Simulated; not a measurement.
## C: geometry relaxation (part 2 of 2)

C (slab, 6 atoms in the cell); DFT PBE+D3(BJ), scalar-relativistic, plane waves, PAW, PAW set soft_1, no spin polarisation; cutoff 420 eV, 12×12×1 k-mesh, Gaussian smearing of 0.05 eV. The structure derives from an entry of the Crystallography Open Database. The input holds or restrains some coordinates.

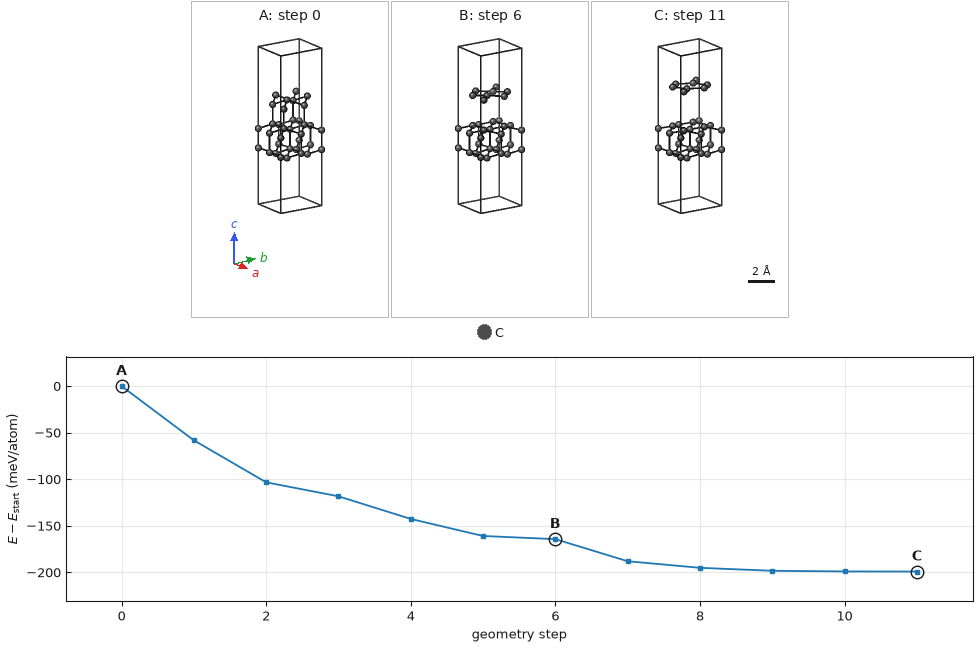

Frames of the restrained relaxation (ball-and-stick view of the 2 × 2 repeat of the cell, with the vacuum cut short, seen slightly off an axis) above the curves, on which the letters mark them (the first geometry is step 0 here and step 1 in the log).

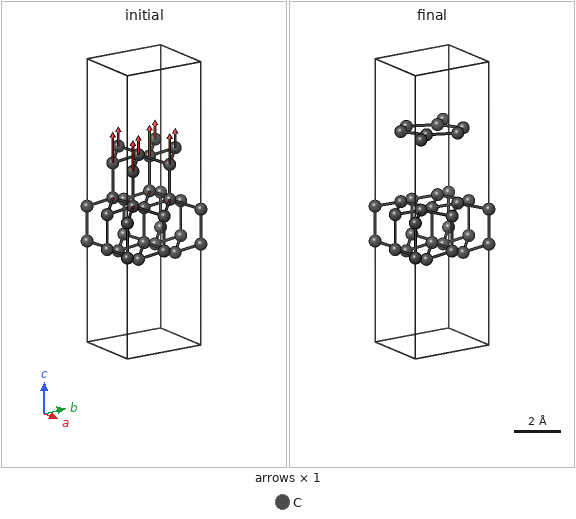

Before (left) and after (right) the restrained relaxation, at one scale (ball-and-stick view of the 2 × 2 repeat of the cell, with the vacuum cut short, seen slightly off an axis). The red arrows give the displacements, at true length. The energy falls by 199 meV per atom in 11 geometry steps. The largest force component left free by the constraints goes from 5 to 0.0055 eV/Å. C5 moves most: 1.39 Å. The cell stays as it was. Distances before and after: C4–C5 1.540 → 3.094 Å, C5–C6 1.540 → 1.452 Å, C3–C4 1.540 → 1.493 Å. Near contacts open: C4–C5 (1.54 → 3.09 Å). Among the angles that change: C6–C5–C6 109.5° → 120.0°, C2–C3–C4 109.5° → 103.4°, C4–C3–C4 109.5° → 114.8°. (Atoms are counted from 1 in the order of the input.)

```
SCF converged after 8 iterations
Free energy (F): -1502.404575 eV
Harris-Foulkes:  -1502.404575 eV  (|F-HF|=3.10e-8)
Internal energy: -1502.403927 eV  (E = F + TS)
E sigma→0 (E₀):  -1502.404251 eV
Entropy (-TS):   -0.000648 eV (-0.108 meV/atom)
Fermi energy:    1.023821 eV
Dipole field:    D = 0.083439 V/Å  (p = 0.047042 e·Å, saw-weighted, corrected)
Work function:   Φ+ = 4.3974 eV   Φ− = 5.9511 eV
Levels:          The Fermi level and band energies are counted from a zero that moves with the ramp; work functions are not
--- Per-component energies (eV) ---
  E_band       = -186.227552
  E_kinetic    = 524.895561
  E_local      = -11011.194459  (includes V_loc(G=0)·N_el)
  E_nonlocal   = 140.054274
  E_hartree    = 5276.062288
  E_xc         = -280.866928
  E_vxc        = -346.062346  (∫ρ·V_xc dr)
  E_paw        = -599.132253  (= ΣΔE_a)
  E_vpaw       = -45.348676  (= ΣTr[D̂ρ^β])
  E_aug_tail   = 0.000115  (compensation charges beyond the density's cutoff)
  E_efield     = 0.001963  (sawtooth field / dipole correction)
  E_vefield    = -0.695619  (∫n·V_field dr)
  E_ewald      = 4448.597950
  E_disp       = -0.822440  (pairwise vdW)
  E_smearing   = -0.000648  (= −TS)
  E_closure    = 0.000000  (closes the sum)
  Σ components = -1502.404575   (vs F -1502.404575, Δ=0.00e0)
--- Forces (eV/Å), atoms counted from 1 ---
  atom   1  C      0.00000000     0.00000000     3.51696019
  atom   2  C      0.00000000    -0.00000000    -7.83850496
  atom   3  C      0.00000000     0.00000000     4.31991404
  atom   4  C      0.00000000    -0.00000000    -0.00298004
  atom   5  C      0.00000000     0.00000000    -0.00089136
  atom   6  C      0.00000000    -0.00000000     0.00545955
  max |Σ_I F_I| component: 4.26e-5 eV/Å
--- Band table (eV; the first three rows and the last of 19) ---
  k-point 0: bands = ["-20.1338", "-18.0732", "-16.2231", "-9.0915", "-6.2209", "-2.0944", "-2.0944", "-2.0753", "-2.0753", "-1.5280", "0.1095", "0.1095", "3.1916", "4.9245", "6.5660", "7.2884", "7.9915", "7.9915"]
  k-point 1: bands = ["-19.9651", "-17.9149", "-16.0649", "-8.9412", "-6.0373", "-2.8988", "-2.7165", "-2.4437", "-2.3950", "-1.4421", "-0.5071", "-0.1629", "3.1883", "5.1271", "6.7704", "7.3947", "8.1061", "8.4078"]
  k-point 2: bands = ["-19.4613", "-17.4420", "-15.5925", "-8.5154", "-5.4987", "-4.7698", "-4.3148", "-3.2428", "-3.1436", "-2.3612", "-0.8396", "-0.8260", "2.9600", "5.7352", "7.3180", "7.6455", "8.3841", "8.8462"]
  k-point 18: bands = ["-13.7254", "-11.9984", "-11.4463", "-11.4440", "-11.2561", "-9.6139", "-9.1530", "-8.2419", "-7.2565", "-4.4445", "0.2274", "0.9086", "1.0569", "1.3978", "9.7891", "10.2601", "10.7833", "11.8475"]
--- Relaxed structure (12 steps of the walk, 12 accepted, 0 SCFs on fresh bases) ---
  F+E_penalty+E_count = -1502.40457541 eV   max|allowed force component| = 5.460e-3 eV/Å
  atoms:
    - { symbol: C, position: [0.33333333333333337, 0.6666666666666667, 0.37592495139999993] }
    - { symbol: C, position: [0.0, 0.0, 0.4034971844] }
    - { symbol: C, position: [0.0, 0.0, 0.48621388349999994] }
    - { symbol: C, position: [0.6666666666666667, 0.33333333333333337, 0.5047657710866972] }
    - { symbol: C, position: [0.6666666666666667, 0.33333333333333337, 0.6709440059087656] }
    - { symbol: C, position: [0.33333333333333337, 0.6666666666666667, 0.6712155443226263] }
```

### Trajectory as extended XYZ (Å, eV, eV/Å), 12 frames, from step=1 to step=12
```
6
Lattice="2.5152 0.0000 0.0000 -1.2576 2.1782 0.0000 0.0000 0.0000 18.6207" Properties=species:S:1:pos:R:3:forces:R:3 step=1 energy=-1501.21033
C     0.0000    1.4522    7.0000    0.0000   0.0000   3.6434
C     0.0000    0.0000    7.5134    0.0000   0.0000  -4.9621
C     0.0000    0.0000    9.0537    0.0000   0.0000   1.8631
C     1.2576    0.7261    9.5671    0.0000   0.0000  -1.8630
C     1.2576    0.7261   11.1073    0.0000   0.0000   4.9620
C     0.0000    1.4522   11.6207    0.0000   0.0000  -3.6435
6
Lattice="2.5152 0.0000 0.0000 -1.2576 2.1782 0.0000 0.0000 0.0000 18.6207" Properties=species:S:1:pos:R:3:forces:R:3 step=2 energy=-1501.55919
C     0.0000    1.4522    7.0000    0.0000   0.0000   3.3818
C     0.0000    0.0000    7.5134    0.0000   0.0000  -4.8981
C     0.0000    0.0000    9.0537    0.0000   0.0000   1.6148
C     1.2576    0.7261    9.5517    0.0000   0.0000  -1.7787
C     1.2576    0.7261   11.1272    0.0000   0.0000   2.9453
C     0.0000    1.4522   11.5214    0.0000   0.0000  -1.2640
6
Lattice="2.5152 0.0000 0.0000 -1.2576 2.1782 0.0000 0.0000 0.0000 18.6207" Properties=species:S:1:pos:R:3:forces:R:3 step=3 energy=-1501.82985
C     0.0000    1.4522    7.0000    0.0000   0.0000   3.3277
C     0.0000    0.0000    7.5134    0.0000   0.0000  -5.4684
C     0.0000    0.0000    9.0537    0.0000   0.0000   3.1100
C     1.2576    0.7261    9.5360    0.0000   0.0000  -1.2296
C     1.2576    0.7261   11.3221    0.0000   0.0000   0.7673
C     0.0000    1.4522   11.5964    0.0000   0.0000  -0.5084
6
Lattice="2.5152 0.0000 0.0000 -1.2576 2.1782 0.0000 0.0000 0.0000 18.6207" Properties=species:S:1:pos:R:3:forces:R:3 step=4 energy=-1501.91980
C     0.0000    1.4522    7.0000    0.0000   0.0000   3.2237
C     0.0000    0.0000    7.5134    0.0000   0.0000  -6.1568
C     0.0000    0.0000    9.0537    0.0000   0.0000   2.7502
C     1.2576    0.7261    9.4762    0.0000   0.0000  -0.5058
C     1.2576    0.7261   11.3875    0.0000   0.0000   0.4082
C     0.0000    1.4522   11.5733    0.0000   0.0000   0.2835
6
Lattice="2.5152 0.0000 0.0000 -1.2576 2.1782 0.0000 0.0000 0.0000 18.6207" Properties=species:S:1:pos:R:3:forces:R:3 step=5 energy=-1502.06564
C     0.0000    1.4522    7.0000    0.0000   0.0000   3.1591
C     0.0000    0.0000    7.5134    0.0000   0.0000  -7.3061
C     0.0000    0.0000    9.0537    0.0000   0.0000   2.8849
C     1.2576    0.7261    9.3950    0.0000   0.0000   0.1655
C     1.2576    0.7261   11.5825    0.0000   0.0000   0.3617
C     0.0000    1.4522   11.6528    0.0000   0.0000   0.7334
6
Lattice="2.5152 0.0000 0.0000 -1.2576 2.1782 0.0000 0.0000 0.0000 18.6207" Properties=species:S:1:pos:R:3:forces:R:3 step=6 energy=-1502.17543
C     0.0000    1.4522    7.0000    0.0000   0.0000   3.1709
C     0.0000    0.0000    7.5134    0.0000   0.0000  -7.6990
C     0.0000    0.0000    9.0537    0.0000   0.0000   3.2085
C     1.2576    0.7261    9.3733    0.0000   0.0000   0.4763
C     1.2576    0.7261   11.7367    0.0000   0.0000   0.0489
C     0.0000    1.4522   11.7630    0.0000   0.0000   0.7936
6
Lattice="2.5152 0.0000 0.0000 -1.2576 2.1782 0.0000 0.0000 0.0000 18.6207" Properties=species:S:1:pos:R:3:forces:R:3 step=7 energy=-1502.19579
C     0.0000    1.4522    7.0000    0.0000   0.0000   3.4877
C     0.0000    0.0000    7.5134    0.0000   0.0000  -7.2816
C     0.0000    0.0000    9.0537    0.0000   0.0000   4.3022
C     1.2576    0.7261    9.4438    0.0000   0.0000  -0.8276
C     1.2576    0.7261   11.8236    0.0000   0.0000   1.4351
C     0.0000    1.4522   11.9594    0.0000   0.0000  -1.1125
6
Lattice="2.5152 0.0000 0.0000 -1.2576 2.1782 0.0000 0.0000 0.0000 18.6207" Properties=species:S:1:pos:R:3:forces:R:3 step=8 energy=-1502.33812
C     0.0000    1.4522    7.0000    0.0000   0.0000   3.3675
C     0.0000    0.0000    7.5134    0.0000   0.0000  -7.8019
C     0.0000    0.0000    9.0537    0.0000   0.0000   3.9139
C     1.2576    0.7261    9.3884    0.0000   0.0000   0.1734
C     1.2576    0.7261   12.0183    0.0000   0.0000   0.1208
C     0.0000    1.4522   12.0384    0.0000   0.0000   0.2282
6
Lattice="2.5152 0.0000 0.0000 -1.2576 2.1782 0.0000 0.0000 0.0000 18.6207" Properties=species:S:1:pos:R:3:forces:R:3 step=9 energy=-1502.38049
C     0.0000    1.4522    7.0000    0.0000   0.0000   3.4174
C     0.0000    0.0000    7.5134    0.0000   0.0000  -7.8752
C     0.0000    0.0000    9.0537    0.0000   0.0000   4.0643
C     1.2576    0.7261    9.3873    0.0000   0.0000   0.2204
C     1.2576    0.7261   12.2086    0.0000   0.0000  -0.1584
C     0.0000    1.4522   12.2061    0.0000   0.0000   0.3315
6
Lattice="2.5152 0.0000 0.0000 -1.2576 2.1782 0.0000 0.0000 0.0000 18.6207" Properties=species:S:1:pos:R:3:forces:R:3 step=10 energy=-1502.39957
C     0.0000    1.4522    7.0000    0.0000   0.0000   3.5028
C     0.0000    0.0000    7.5134    0.0000   0.0000  -7.8025
C     0.0000    0.0000    9.0537    0.0000   0.0000   4.2990
C     1.2576    0.7261    9.4013    0.0000   0.0000  -0.0673
C     1.2576    0.7261   12.3455    0.0000   0.0000   0.0427
C     0.0000    1.4522   12.3546    0.0000   0.0000   0.0252
6
Lattice="2.5152 0.0000 0.0000 -1.2576 2.1782 0.0000 0.0000 0.0000 18.6207" Properties=species:S:1:pos:R:3:forces:R:3 step=11 energy=-1502.40377
C     0.0000    1.4522    7.0000    0.0000   0.0000   3.5118
C     0.0000    0.0000    7.5134    0.0000   0.0000  -7.8274
C     0.0000    0.0000    9.0537    0.0000   0.0000   4.3123
C     1.2576    0.7261    9.3997    0.0000   0.0000  -0.0216
C     1.2576    0.7261   12.4378    0.0000   0.0000   0.0109
C     0.0000    1.4522   12.4440    0.0000   0.0000   0.0141
6
Lattice="2.5152 0.0000 0.0000 -1.2576 2.1782 0.0000 0.0000 0.0000 18.6207" Properties=species:S:1:pos:R:3:forces:R:3 step=12 energy=-1502.40458
C     0.0000    1.4522    7.0000    0.0000   0.0000   3.5170
C     0.0000    0.0000    7.5134    0.0000   0.0000  -7.8385
C     0.0000    0.0000    9.0537    0.0000   0.0000   4.3199
C     1.2576    0.7261    9.3991    0.0000   0.0000  -0.0030
C     1.2576    0.7261   12.4935    0.0000   0.0000  -0.0009
C     0.0000    1.4522   12.4985    0.0000   0.0000   0.0055
```

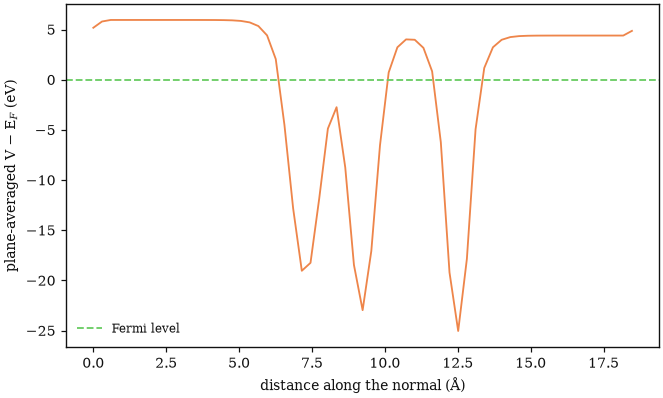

Plane average of the electrostatic potential energy of an electron across the cell, from the Fermi level. The vacuum level lies 4.40 eV above the Fermi level on the upper side and 5.95 eV on the lower.

The run was set up as follows.

### Input
```yaml
crystal:
  lattice:
    - [2.5152111456, 0.0, 0.0]
    - [-1.2576055728, 2.178236748, 0.0]
    - [0.0, 0.0, 18.6207379266]
  atoms:
    - { symbol: C, position: [0.3333333333, 0.6666666667, 0.3759249514] }
    - { symbol: C, position: [0.0, 0.0, 0.4034971844] }
    - { symbol: C, position: [0.0, 0.0, 0.4862138835] }
    - { symbol: C, position: [0.6666666667, 0.3333333333, 0.5137861165] }
    - { symbol: C, position: [0.6666666667, 0.3333333333, 0.5965028156] }
    - { symbol: C, position: [0.3333333333, 0.6666666667, 0.6240750486] }
basis:
  ecutwfc: 420
kpoints:
  mp_grid: { grid: [12, 12, 1] }
hamiltonian:
  xc: pbe
  pseudopotentials: { kind: paw, paw: { folder: soft_1 } }
  dispersion: d3bj
scf:
  occupations: { method: gaussian, width: 0.05 }
output:
  forces: true
  eigenvalues: true
relax:
  adjacent_minimum: "off"
  f_tol: 0.03
  max_steps: 50
  constraints: [{ sites: [0, 1, 2] }]
efield:
  axis: 3
  dipole_correction: true
  ramp_width: 0.04
```

Run as:
```bash
dft run input.yaml --threads 2 --pin off --max-ram 6144MiB --backend cpu --events-out ev --progress --plain --runs-dir out
```

### Key numbers

- outcome: converged under the restraints of the input
- electrons treated: 24
- free energy: −1502.4046 eV
- vacuum level above the Fermi level, top face: 4.40 eV
- vacuum level above the Fermi level, bottom face: 5.95 eV
- Fermi energy: 1.024 eV
- gap on the k-point mesh: 0.09 eV
- final volume: 102.02 Å³
- vacuum level above the Fermi level (upper face): 4.40 eV
- largest force (length of the vector) at the end, held atoms and coordinates included: 7.839 eV/Å
- hardware: 2 threads of Arm Neoverse V2, 24 GiB of memory available, shared host
- wall time: 27 s (CPU time 53 s)
- peak memory: 0.31 GiB
